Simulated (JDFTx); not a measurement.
## Energy of ThSi2 along an even scaling of the cell

System: ThSi2 (3 atoms in the cell).
Method: Kohn-Sham DFT of a periodic cell, PBE, PseudoDojo-SR-PBE-0.5-standard + unnamed-code-NC-SR-PBE, no spin polarisation (JDFTx 1.7.0 (patched build)).

The 5 runs differ only in the geometry, by an even scaling of the cell at fixed fractional positions. The structure derives from an entry of the Crystallography Open Database.

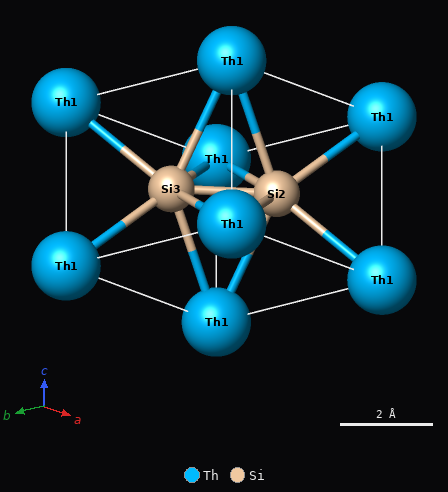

Figure 1. The structure of run 3 (ball-and-stick view of the cell of the calculation, seen at an oblique angle; atoms are numbered from 1 in the order of the input). An atom can appear more than once, as a periodic image.

### Input of run 3
```
lattice \
    7.5305586066    -3.7652793033     0.0000000000 \
    0.0000000000     6.5216550581     0.0000000000 \
    0.0000000000     0.0000000000     7.9746442459
coords-type Lattice
ion Th     0.0000000000     0.0000000000     0.0000000000 1
ion Si     0.6666666667     0.3333333333     0.5000000000 1
ion Si     0.3333333333     0.6666666667     0.5000000000 1

ion-species pseudo/Th.upf
ion-species pseudo/Si.upf
elec-cutoff 35 280
elec-ex-corr gga-PBE
kpoint-folding 8 8 6
elec-smearing Fermi 0.0018374661
elec-n-bands 22
electronic-SCF nIterations 100 energyDiffThreshold 1e-09
electronic-minimize nIterations 30 energyDiffThreshold 1e-7
forces-output-coords Cartesian

dump-name run.$VAR
dump End Ecomponents EigStats BandEigs Kpoints Forces Stress
```

Command:
```bash
jdftx -c 1 -i ThSi2.in -o ThSi2.out
```

Lattice vectors (Å) and fractional positions of run 3:
```
   3.985000    0.000000    0.000000
  -1.992500    3.451111    0.000000
   0.000000    0.000000    4.220000
Th  0.000000  0.000000  0.000000
Si  0.666667  0.333333  0.500000
Si  0.333333  0.666667  0.500000
```

Run 4 differs from it as follows:
```diff
-    7.5305586066    -3.7652793033     0.0000000000 \
-    0.0000000000     6.5216550581     0.0000000000 \
-    0.0000000000     0.0000000000     7.9746442459
+    7.5804313091    -3.7902156546     0.0000000000 \
+    0.0000000000     6.5648460854     0.0000000000 \
+    0.0000000000     0.0000000000     8.0274579985
```

### Results, with one run withheld

| run | volume per atom (Å³) | free energy per atom, from the lowest run given (meV) | pressure (GPa) |
| --- | --- | --- | --- |
| 1 | 18.572 | 69.03 | 13.22 |
| 2 | 18.959 | 41.16 | 9.90 |
| 3 | 19.345 | 20.90 | 6.92 |
| 4 | 19.732 | ? | ? |
| 5 | 20.119 | 0.00 | 1.90 |

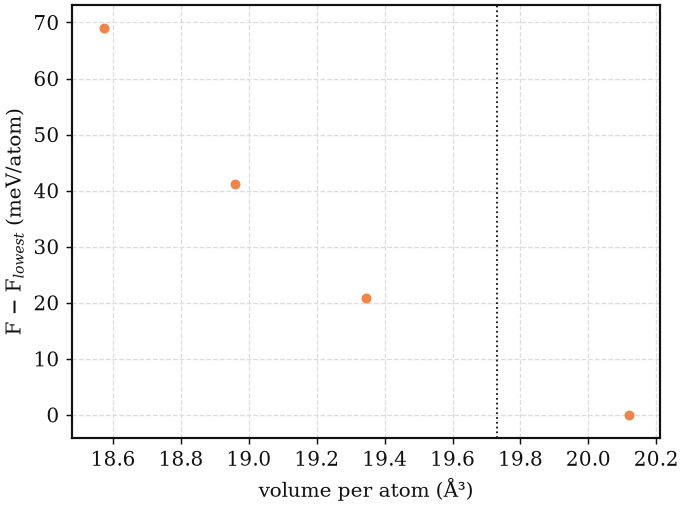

Figure 2. Free energy per atom of the runs given; the dotted line marks run 4.

What should run 4 give?

A quadratic polynomial in V^(−2/3) (the Birch–Murnaghan form), fitted to the 4 runs given, misses them by at most 0.02 meV per atom. With x = V^(−2/3) − 0.13930 Å⁻², it reads F = 25.989 + 10070 x + 9.1244e+05 x² (meV per atom). At run 4 it gives 7.35 meV per atom, and the run itself gives 7.43. The slope of the fit gives a pressure −dF/dV of 4.28 GPa there, and the run prints 4.27 GPa. The fit has no minimum inside this range.

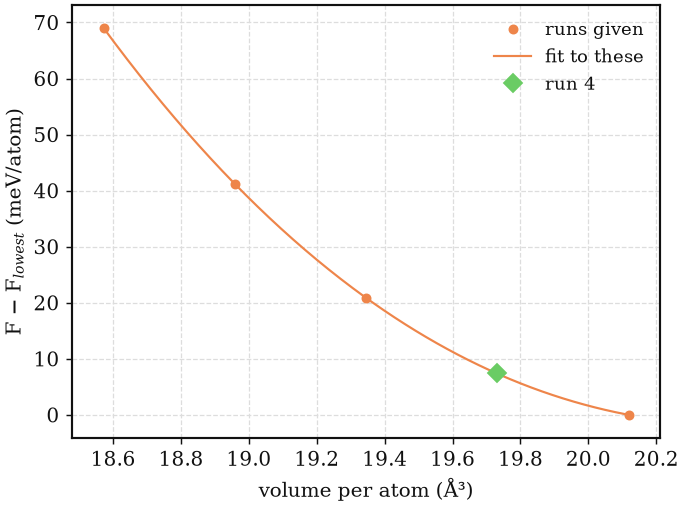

Figure 3. The fit and the withheld run.

### Some lines of the output (run 4)
```
[...]
unit cell volume = 399.481
     Etot =     -178.8533329944368404
        F =     -178.8537586192341280
	HOMO-LUMO gap: +0.000906
	Optical gap  : +0.017143 at state 9 ( [ +0.000000 +0.250000 +0.166667 ] spin 0 )
```

Notes: Spin–orbit coupling is left out, which matters for Th.

Time and hardware: 5 timed runs behind this (PBE equation of state; inputs of 3 atoms) needed 4.1 to 5.5 min of wall time each (median 5.1 min), on one thread of Intel Xeon Platinum 8488C (Sapphire Rapids). The hosts were shared with other jobs.
